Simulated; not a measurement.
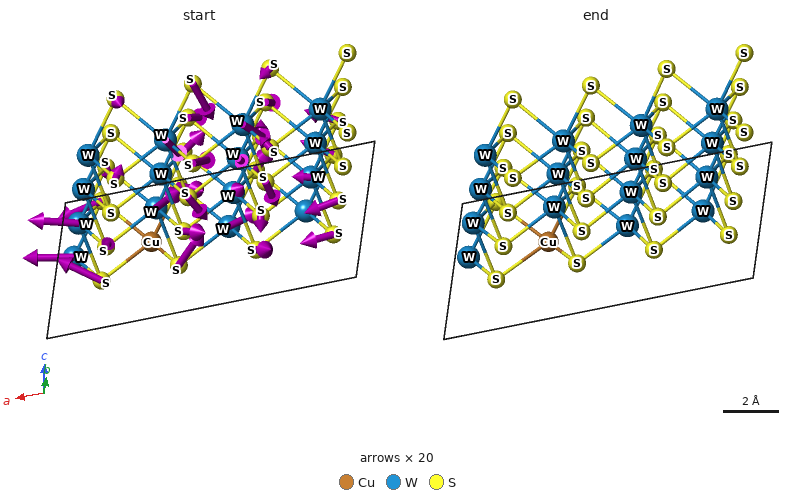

The structure of a defect cell of composition CuW15S32 before (left) and after (right) a relaxation, at one scale. The purple arrows give the displacements, magnified 20 times.

The picture is a ball-and-stick view of the cell of the calculation, outlined in the plane, without the vacuum, seen from a free direction.

Case: Cu on a W site (c), charge +0, atoms relaxed at the host's cell.

These are results of DFT PBE+D3(BJ), scalar-relativistic, plane waves, PAW, not measurements. (plane-wave cutoff 420 eV; k-point mesh 2 × 2 × 2; occupations gaussian; smearing width 0.01 eV; collinear spin; atoms relaxed in a fixed cell; force threshold 0.025 eV/Å; at most 45 steps)

Question: What changed between the two?

Answer: The run was cut off at its time limit before it had confirmed the relaxation, so the last structure need not be the relaxed one. The energy rises by 32.6 meV per cell of the calculation in 0 accepted moves (1 points after the start). Largest force component: 0.41 eV/Å at the start, 0.57 eV/Å at the end. The line search rejected the trial step at point 1 of the run, counted from 0. The largest moves relative to the layer's centre, 0.095 Å, are those of W atoms. By element the largest moves are W 0.095 Å, S 0.092 Å. Cu stays in place. The lattice vectors keep their values. Near-neighbour distances that change, for instance: W–W 3.160 → 3.314 Å, W–W 3.160 → 3.073 Å, W–W 3.160 → 3.099 Å, Cu–S 2.411 → 2.448 Å. Among the angles between lasting bonds that change: W–S–W 81.9° → 86.4°, S–Cu–S 81.6° → 77.7°, S–W–S 135.5° → 132.5°. The run took 9.2 min on 4 threads of Arm Neoverse V1, with other jobs on the host, peak memory 5.5 GiB.
